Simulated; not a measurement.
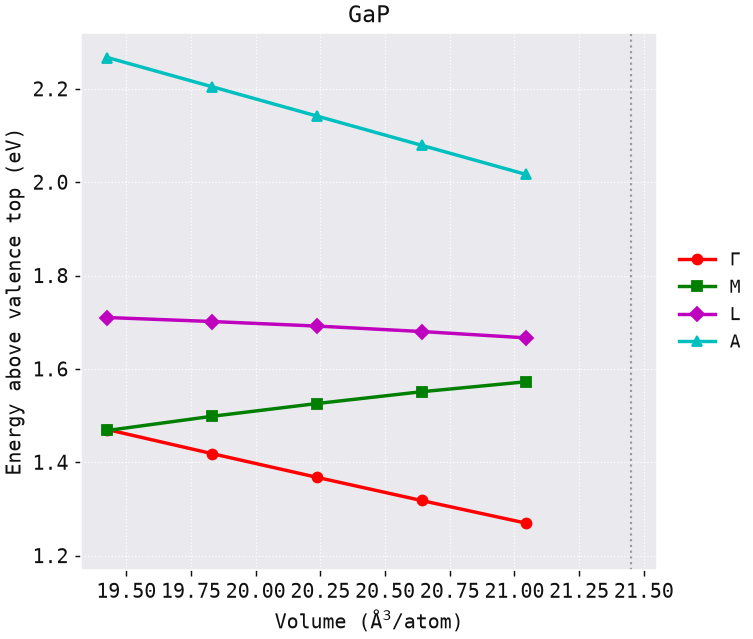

Lowest conduction level at each named k point, counted from the valence-band top at Γ. One run is left out (dotted line).

System: wurtzite GaP, space group P6_3mc, 4 atoms in the cell. The cell is scaled at fixed shape and fractional positions. At 20.64 Å³/atom, a = 3.867 Å, c = 6.375 Å (hexagonal axes). Level of theory: PBE, built-in PAW, no spin polarisation, no spin-orbit coupling, 8×8×4 k mesh, 420 eV cutoff.

| volume | Γ (eV) | M (eV) | L (eV) | A (eV) | pressure (GPa) |
| --- | --- | --- | --- | --- | --- |
| 19.43 Å³/atom | 1.47 | 1.47 | 1.71 | 2.27 | 6.4 |
| 19.83 Å³/atom | 1.42 | 1.50 | 1.70 | 2.20 | 4.3 |
| 20.24 Å³/atom | 1.37 | 1.53 | 1.69 | 2.14 | 2.5 |
| 20.64 Å³/atom | 1.32 | 1.55 | 1.68 | 2.08 | 0.8 |
| 21.05 Å³/atom | 1.27 | 1.57 | 1.67 | 2.02 | −0.7 |

Question: Fill in the row for 21.45 Å³/atom.

Answer: Fits through the other points against the logarithm of the volume give 1.22 eV at Γ, 1.60 eV at M, 1.66 eV at L and 1.96 eV at A (straight lines). The run itself gives 1.22, 1.59, 1.65 and 1.95 eV, within 0.01 eV of the estimates.

Question: What are the deformation potentials dE/d ln V?

Answer: Straight lines against ln V have slopes of −2.5 eV at Γ, +1.3 eV at M, −0.6 eV at L and −3.2 eV at A.

LDA, GGA and most meta-GGA functionals understate gaps. The usual form of GaP is zincblende. The mesh misses K and H, where a smaller gap can lie.

Cost: 6 timed runs behind this (PBE single point; inputs of 4 atoms) needed 4 to 9.1 s of wall time each (median 6.9 s), on one thread of Intel Xeon at 2.3 GHz. Launch command: `dft run input.yaml --threads 1 --pin off --max-ram 3584MiB --backend cpu --events-out ev --progress --plain --runs-dir out`. The hosts were shared with other jobs. The program was a development build.
